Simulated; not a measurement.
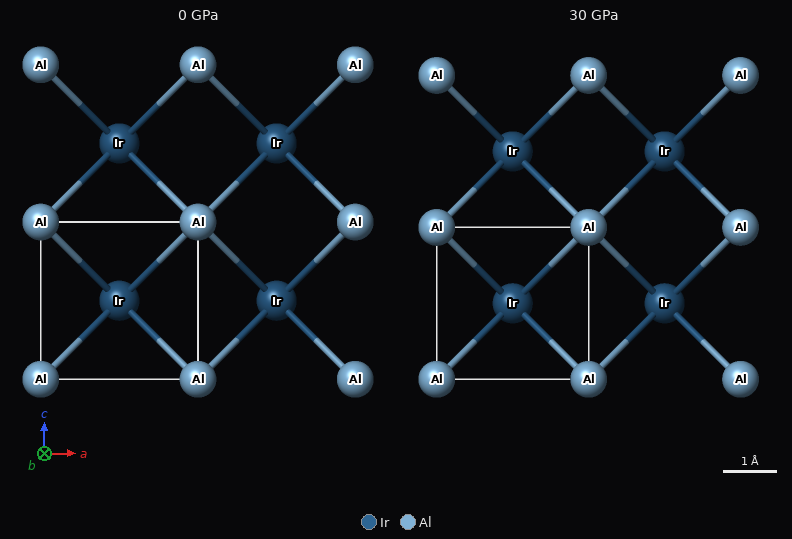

Crystalline AlIr (set up in Pm-3m), relaxed (cell and atoms) at several target pressures. The picture shows the first and the last member. A ball-and-stick model of the cell of the calculation, repeated 2 × 1 × 2 with one cell outlined, seen along the b axis.

Computed with an electronic-structure code: PBE, built-in PAW. Settings: plane-wave cutoff 420 eV; k-point mesh 9 × 9 × 9; occupations fermi-dirac; smearing width 0.05 eV; no spin polarisation; cell and atoms relaxed; force threshold 0.01 eV/Å.

```csv
pressure (GPa),volume (Å³/atom),a (Å)
0,13.703,3.015
2,13.588,3.007
5,13.421,2.994
10,?,?
20,12.729,2.942
30,12.357,2.913
```

Fill in the missing row.

Murnaghan's form V = V₀(1 + B′P/B₀)^(−1/B′), with V₀ = 13.703 Å³ from the row at zero pressure, fits the other rows with B₀ = 231 GPa and B′ = 4.29 (largest miss 0.002 Å³). At 10 GPa it gives 13.703 × (1 + 4.29 × 10/231)^(−1/4.29) = 13.170 Å³ per atom. The calculation gives 13.168 Å³/atom (a = 2.975 Å). The estimate is 0.002 Å³/atom too high. From the first member to the last: Al–Ir 2.611 → 2.523 Å.

The whole series:

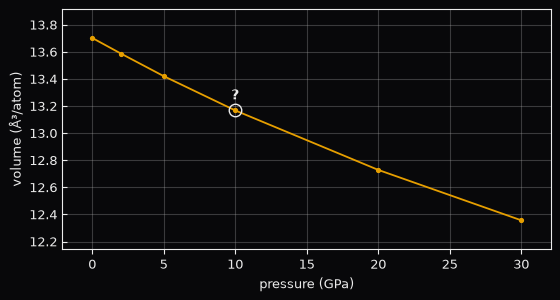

Cost: 6 timed runs behind this (PBE cell relaxation; inputs of 2 atoms) needed 2 to 2.8 s of wall time each (median 2.4 s), on 2 threads of Arm Neoverse V2. Launch command: `dft run input.yaml --threads 2 --pin off --max-ram 5632MiB --backend cpu --events-out ev --progress --plain --runs-dir out`. The hosts were shared, and the program was a development build.
